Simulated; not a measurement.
# Geometry relaxation, with input and output: LaNi$_{2}$As$_{2}$ (part 1 of 2)

System: LaNi$_{2}$As$_{2}$ (5 atoms in the cell).
Method: DFT r2SCAN, scalar-relativistic, plane waves, PAW, no spin polarisation.

The structure derives from a Materials Project entry. Figures and captions count atoms from 1; the log counts them from 0 in places.

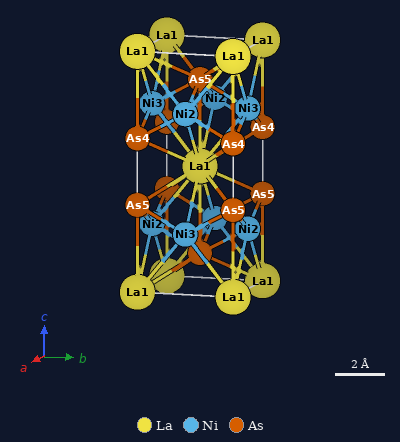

Fig. 1: The starting structure (ball-and-stick view of the cell 2 times as large as that of the calculation, set on its symmetry axes, seen slightly off an axis; atoms are numbered from 1 in the order of the input). An atom can appear more than once, as a periodic image.

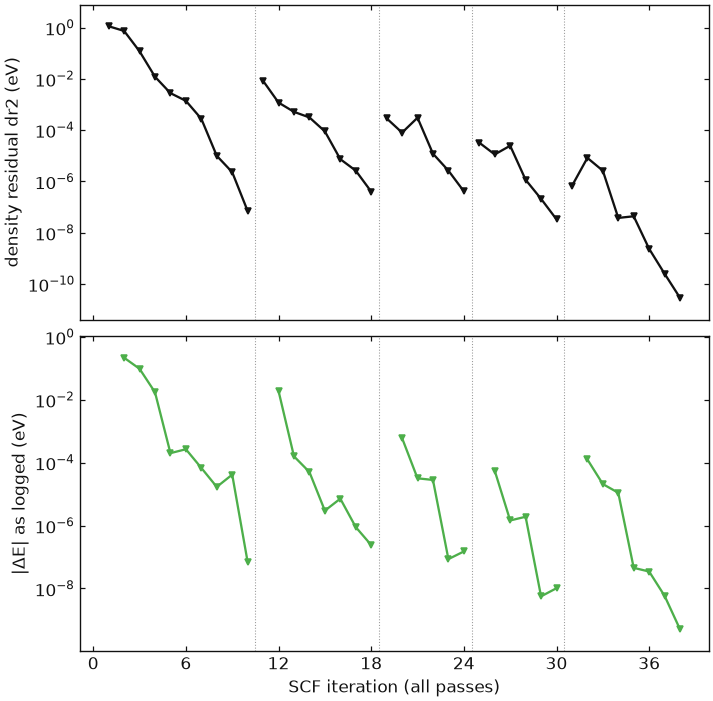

Fig. 2: Convergence of the self-consistent field: density residual dr2 and size of the energy change against the SCF iteration. The dotted lines part the SCF passes of the relaxation: geometry steps, rejected trials and re-solves on a re-selected basis. The 5 passes take 6 to 10 iterations each, 38 in all.

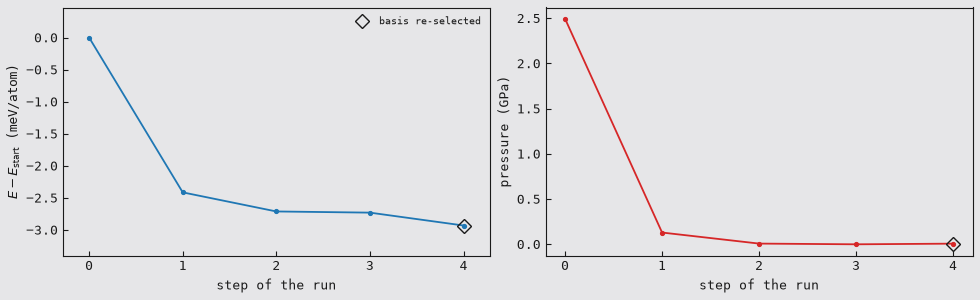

Fig. 3: Progress of the relaxation, step by step (the first geometry is step 0 here and step 1 in the log).

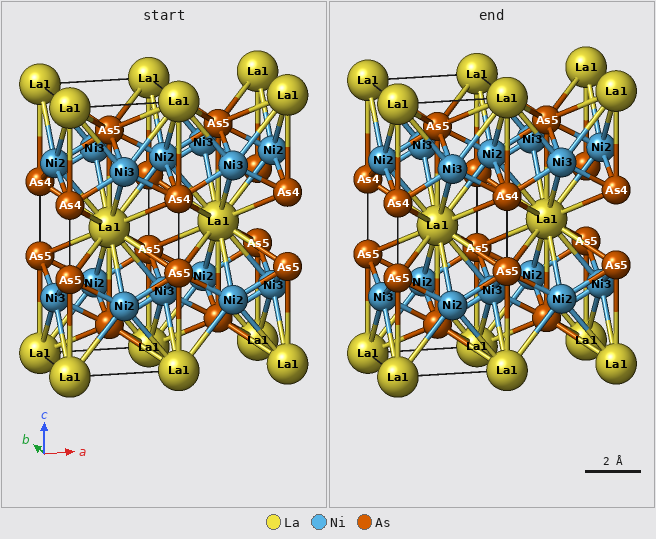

Fig. 4: Before (left) and after (right) the relaxation, at one scale (ball-and-stick view of the cell 2 times as large as that of the calculation, set on its symmetry axes, repeated 2 × 1 × 1, seen slightly off an axis). The energy falls by 2.7 meV per atom in 3 geometry steps. The largest force component goes from 0.23 to 0.00087 eV/Å. Pressure: 2.49 GPa at the start and 0.01 GPa at the end. The largest moves relative to the cell, 0.008 Å, are those of As4 and As5. Ni and La stay in place. The volume changes by +2.0 %, with a = b 4.111 → 4.122 Å (+0.3 %), c 10.036 → 10.181 Å (+1.4 %). Among the contacts that change: La1–As4 3.632 → 3.692 Å, La1–Ni2 3.243 → 3.275 Å, Ni2–As4 2.342 → 2.359 Å. The space group stays I4/mmm (No. 139). A last SCF at the same geometry on a re-selected plane-wave basis shifts the energy by −0.2 meV per atom. (Atoms are counted from 1 in the order of the input.)

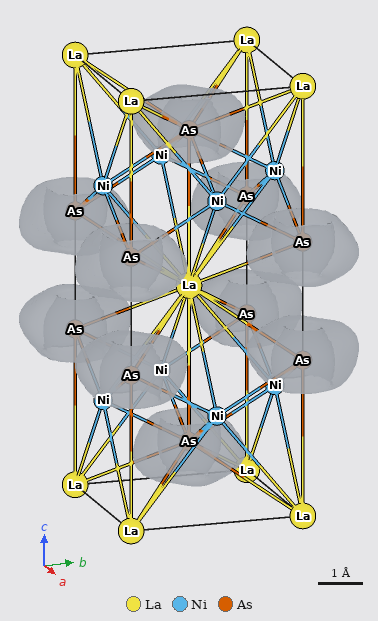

Fig. 5: Isosurface of the ELF at 0.6 (grey), seen slightly off an axis. Only the valence region is drawn (cores and ρ < 0.01 e/Å³ removed). Sticks mark near contacts. The outline is the cell set on symmetry axes. Along the contacts the grid gives the following. Ni–As (2.36 Å): the ELF is about 0.45 at the midpoint. La–As (3.23 Å): the ELF peaks at about 0.65 in the valence shell of As, 0.9 Å from its nucleus, and drops to about 0.10 between the two atoms; a polar contact without a shared pair, in a metal. Core electrons are frozen (PAW), so the fields are smoothed inside the atomic spheres.

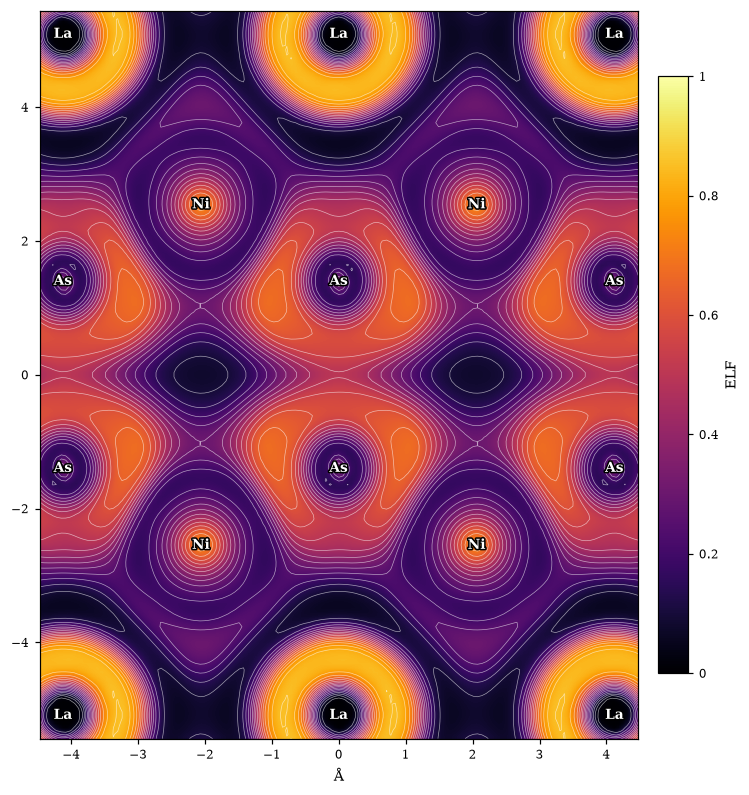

Fig. 6: Electron localisation function on the (100) plane of the conventional cell. Ni–As (2.36 Å): the ELF is about 0.45 at the midpoint. La–Ni (3.28 Å): the ELF is about 0.10 at the midpoint; no shared electron pair. La–As (3.69 Å): the ELF is about 0.10 at the midpoint (no shared pair; the contact is polar). The strong features right at La and Ni lie inside the PAW spheres (semicore, d or f shells) and say nothing about bonding.

The input and output of the run follow.

The input
```yaml
crystal:
  lattice:
    - [-2.0553376152, 2.0553376152, 5.0182108307]
    - [2.0553376152, -2.0553376152, 5.0182108307]
    - [2.0553376152, 2.0553376152, -5.0182108307]
  atoms:
    - { symbol: La, position: [0.0, 0.0, 0.0] }
    - { symbol: Ni, position: [0.25, 0.75, 0.5] }
    - { symbol: Ni, position: [0.75, 0.25, 0.5] }
    - { symbol: As, position: [0.63816086, 0.63816086, 0.0] }
    - { symbol: As, position: [0.36183914, 0.36183914, 0.0] }
basis:
  ecutwfc: 500
kpoints:
  mp_grid: { grid: [12, 12, 12] }
hamiltonian:
  xc: r2scan
scf:
  occupations: { method: gaussian, width: 0.1 }
output:
  forces: true
  stress: true
  eigenvalues: true
  write_density: true
  write_potential: true
  elf: true
  volumetric_format: npy
relax:
  adjacent_minimum: "off"
  f_tol: 0.005
  max_steps: 80
  cell: { stress_tol: 0.05 }
```

Launch command:
```bash
dft run input.yaml --threads 2 --pin off --max-ram 5120MiB --backend cpu --events-out ev --progress --plain --runs-dir out
```

Log
```
Engine: dft, x86_64-unknown-linux-gnu
Pseudopotentials: kind: paw
Pseudopotential: La, paw, valence charge 11, recommended cutoff 500 eV (meta_gga), La.paw
Pseudopotential: Ni, paw, valence charge 18, recommended cutoff 500 eV (meta_gga), Ni.paw
Pseudopotential: As, paw, valence charge 15, recommended cutoff 500 eV (meta_gga), As.paw
Functional definition: r2SCAN
  parameter k0 = 0.174
  parameter k1 = 0.065
  parameter a1 = 4.9479
  exchange = r2scan_x(k0 = k0, k1 = k1, a1 = a1)
  correlation = r2scan_c
Crystal: 5 atoms, lattice volume = 84.796 Å³
Basis set: ecut = 500 eV, 2163 PW (Γ), exchange–correlation on 180×180×180 points (64 copies of the dense FFT grid, shifted against one another)
Bands: 47, of which v1, the nominal top of the filled ones, is band 39 counted from 1 (38 counted from 0)
Symmetry: 16 space group operations
Space group: I4/mmm (ITA 139), of the structure as read, at distance tolerance 4.4e-5 Å
k-points: 163 of 1728
Non-local potential: La, projectors of the file, l = 0: 3, l = 1: 2, l = 2: 2, l = 3: 3
Non-local potential: Ni, projectors of the file, l = 0: 3, l = 1: 2, l = 2: 3, l = 3: 1
Non-local potential: As, projectors of the file, l = 0: 2, l = 1: 2, l = 2: 3, l = 3: 1
PAW form: soft (Blöchl's): semilocal exchange-correlation on the pseudo side does not see the compensation charge
PAW frozen core: La, regenerated for the run's functional (the file was generated under x = pbe(κ = 0.804, μ = 0.2195149727645171), c = pbe(β = 0.06672455060314922))
PAW frozen core: Ni, regenerated for the run's functional (the file was generated under x = pbe(κ = 0.804, μ = 0.2195149727645171), c = pbe(β = 0.06672455060314922))
PAW frozen core: As, regenerated for the run's functional (the file was generated under x = pbe(κ = 0.804, μ = 0.2195149727645171), c = pbe(β = 0.06672455060314922))
PAW one-centre angular grid: La, 974 points (default); XC on 160 Gauss nodes
PAW one-centre angular grid: Ni, 590 points (default); XC on 160 Gauss nodes
PAW one-centre angular grid: As, 590 points (default); XC on 160 Gauss nodes
Initial density: superposition of atomic densities (neutral atoms: chi_scale 0, normalization atom), corrected by the library's trained network
Initial wavefunctions: pseudopotential atomic-orbital guess
Functional: x = r2scan, c = r2scan; τ floored in thin density (d = 2e-4 eV/Å³)
SCF iter   1: F=—  HF=-27688.787150 eV  |F-HF|=—  |Δ(HF+E_count)|=         —  Δρ=3.57e-2  dr2=1.12e0  dr2_τ=1.21e-1  ethr=1.77e-3  ⟨swp⟩=5.8  Hψ=26944  notcnv=0
preconditioner: auto → Kerker (q_TF=auto, 2.685 Å⁻¹)  [metal: Δε(μ)=0.030 eV  Ē_g=8.644 eV  σ=0.100 eV  W_gap=0.17  n_scr=32 (ndim 8)  ℏωp=25.2 eV  f_vac=0.000  D(μ)=1.92/eV (n_scr^D=10)]
SCF iter   2: F=—  HF=-27689.001924 eV  |F-HF|=—  |Δ(HF+E_count)|=   2.15e-1  Δρ=3.81e-2  dr2=7.35e-1  dr2_τ=6.84e-3  ethr=1.45e-3  ⟨swp⟩=3.0  Hψ=12875  notcnv=0  defer=481
SCF iter   3: F=—  HF=-27688.906027 eV  |F-HF|=—  |Δ(HF+E_count)|=   9.59e-2  Δρ=8.59e-3  dr2=1.18e-1  dr2_τ=2.22e-4  ethr=9.54e-4  ⟨swp⟩=2.8  Hψ=10521  notcnv=0  defer=479
SCF iter   4: F=—  HF=-27688.888787 eV  |F-HF|=—  |Δ(HF+E_count)|=   1.72e-2  Δρ=4.83e-3  dr2=1.20e-2  dr2_τ=1.62e-4  ethr=1.53e-4  ⟨swp⟩=2.3  Hψ=10055  notcnv=0  defer=461
SCF iter   5: F=—  HF=-27688.888987 eV  |F-HF|=—  |Δ(HF+E_count)|=   2.00e-4  Δρ=1.59e-3  dr2=2.76e-3  dr2_τ=1.53e-5  ethr=1.56e-5  ⟨swp⟩=2.0  Hψ=12149  notcnv=0  defer=461
SCF iter   6: F=—  HF=-27688.888721 eV  |F-HF|=—  |Δ(HF+E_count)|=   2.66e-4  Δρ=1.28e-3  dr2=1.38e-3  dr2_τ=3.31e-6  ethr=3.58e-6  ⟨swp⟩=2.0  Hψ=11491  notcnv=0  defer=461
SCF iter   7: F=—  HF=-27688.888653 eV  |F-HF|=—  |Δ(HF+E_count)|=   6.78e-5  Δρ=6.16e-4  dr2=2.75e-4  dr2_τ=1.36e-6  ethr=1.79e-6  ⟨swp⟩=1.8  Hψ=7454  notcnv=0  defer=461
SCF iter   8: F=—  HF=-27688.888637 eV  |F-HF|=—  |Δ(HF+E_count)|=   1.69e-5  Δρ=1.06e-4  dr2=9.91e-6  dr2_τ=8.24e-8  ethr=3.57e-7  ⟨swp⟩=2.0  Hψ=8512  notcnv=0  defer=461
SCF iter   9: F=—  HF=-27688.888678 eV  |F-HF|=—  |Δ(HF+E_count)|=   4.15e-5  Δρ=5.77e-5  dr2=2.28e-6  dr2_τ=8.86e-9  ethr=1.29e-8  ⟨swp⟩=2.0  Hψ=12655  notcnv=0  defer=461
SCF iter  10: F=-27688.888678 eV  HF=-27688.888678 eV  |F-HF|=1.19e-8  |Δ(HF+E_count)|=   6.91e-8  Δρ=9.84e-6  dr2=6.98e-8  dr2_τ=7.41e-10  ethr=1.30e-10  ⟨swp⟩=13.9  Hψ=59595  notcnv=0
SCF 1 converged in 10 iterations: F = -27688.888678 eV  dr2 = 6.98e-8
  greatest PAW one-centre occupation: 1.002 electrons in one spin orbital (limit 2), on the Ni atom at site 2 (counted from 0), in its partial waves of l = 1
relax step   1: F+E_penalty+E_count = -27688.88867793 eV  Δ(F+E_penalty+E_count) = +0.000e0 eV  max|allowed force component| = 2.285e-1 eV/Å  Δτ_max = 0.0000 Å  P = +2.494 GPa  Ω = 84.796 Å³  (10 SCF iters, dr2 threshold 1.00e-7 eV, accepted)
Crystal: 5 atoms, lattice volume = 86.516 Å³
Basis set: ecut = 500 eV, 2187 PW (Γ), exchange–correlation on 180×180×180 points (64 copies of the dense FFT grid, shifted against one another)
Initial density: handed on by an earlier stage of this run
Initial wavefunctions: those handed on with the density
iter 1 solved again at ethr=1.07e-5 eV; its pass at ethr=3.10e-3 eV (dr2=8.27e-3 eV) is discarded
SCF iter   1: F=—  HF=-27688.882057 eV  |F-HF|=—  |Δ(HF+E_count)|=         —  Δρ=2.15e-3  dr2=8.29e-3  dr2_τ=9.81e-3  ethr=1.07e-5  ⟨swp⟩=2.0  Hψ=39666  notcnv=0
preconditioner: auto → Kerker (q_TF=auto, 2.676 Å⁻¹)  [metal: Δε(μ)=0.005 eV  Ē_g=8.042 eV  σ=0.100 eV  W_gap=0.03  n_scr=32 (ndim 8)  ℏωp=24.9 eV  f_vac=0.000  D(μ)=2.23/eV (n_scr^D=14)]
SCF iter   2: F=—  HF=-27688.900964 eV  |F-HF|=—  |Δ(HF+E_count)|=   1.89e-2  Δρ=8.46e-4  dr2=1.18e-3  dr2_τ=2.14e-5  ethr=1.07e-5  ⟨swp⟩=2.0  Hψ=11004  notcnv=0
SCF iter   3: F=—  HF=-27688.900806 eV  |F-HF|=—  |Δ(HF+E_count)|=   1.58e-4  Δρ=8.32e-4  dr2=5.13e-4  dr2_τ=1.91e-6  ethr=1.53e-6  ⟨swp⟩=2.0  Hψ=12527  notcnv=0
SCF iter   4: F=—  HF=-27688.900755 eV  |F-HF|=—  |Δ(HF+E_count)|=   5.02e-5  Δρ=5.43e-4  dr2=3.11e-4  dr2_τ=2.21e-6  ethr=6.67e-7  ⟨swp⟩=2.0  Hψ=10159  notcnv=0
SCF iter   5: F=—  HF=-27688.900758 eV  |F-HF|=—  |Δ(HF+E_count)|=   2.97e-6  Δρ=3.75e-4  dr2=8.89e-5  dr2_τ=2.29e-7  ethr=4.04e-7  ⟨swp⟩=2.0  Hψ=9987  notcnv=0
SCF iter   6: F=—  HF=-27688.900751 eV  |F-HF|=—  |Δ(HF+E_count)|=   7.14e-6  Δρ=1.03e-4  dr2=7.33e-6  dr2_τ=1.10e-7  ethr=1.15e-7  ⟨swp⟩=2.0  Hψ=9835  notcnv=0
SCF iter   7: F=—  HF=-27688.900752 eV  |F-HF|=—  |Δ(HF+E_count)|=   8.92e-7  Δρ=6.39e-5  dr2=2.61e-6  dr2_τ=1.15e-8  ethr=9.52e-9  ⟨swp⟩=2.0  Hψ=12691  notcnv=0
SCF iter   8: F=-27688.900752 eV  HF=-27688.900752 eV  |F-HF|=3.44e-7  |Δ(HF+E_count)|=   2.40e-7  Δρ=2.49e-5  dr2=3.98e-7  dr2_τ=1.99e-9  ethr=6.49e-10  ⟨swp⟩=8.0  Hψ=55681  notcnv=0
SCF 2 converged in 8 iterations: F = -27688.900752 eV  dr2 = 3.98e-7
relax step   2: F+E_penalty+E_count = -27688.90075202 eV  Δ(F+E_penalty+E_count) = -1.207e-2 eV  max|allowed force component| = 1.110e-1 eV/Å  Δτ_max = 0.0031 Å  P = +0.129 GPa  Ω = 86.516 Å³  energy of the carried Pulay correction = -9.468e-4 eV  (8 SCF iters, dr2 threshold 5.00e-7 eV, accepted)
Crystal: 5 atoms, lattice volume = 86.511 Å³
Basis set: ecut = 500 eV, 2195 PW (Γ), exchange–correlation on 180×180×180 points (64 copies of the dense FFT grid, shifted against one another)
iter 1 solved again at ethr=3.88e-7 eV; its pass at ethr=3.10e-3 eV (dr2=2.99e-4 eV) is discarded
```

Timing: a run of the r2SCAN cell relaxation behind this (5 atoms in its input) took 1.8 min on 2 threads of Intel Xeon 6975P-C (Granite Rapids), with a peak memory of 1.3 GiB. The host was shared, so the time is rough. The program was a development build.
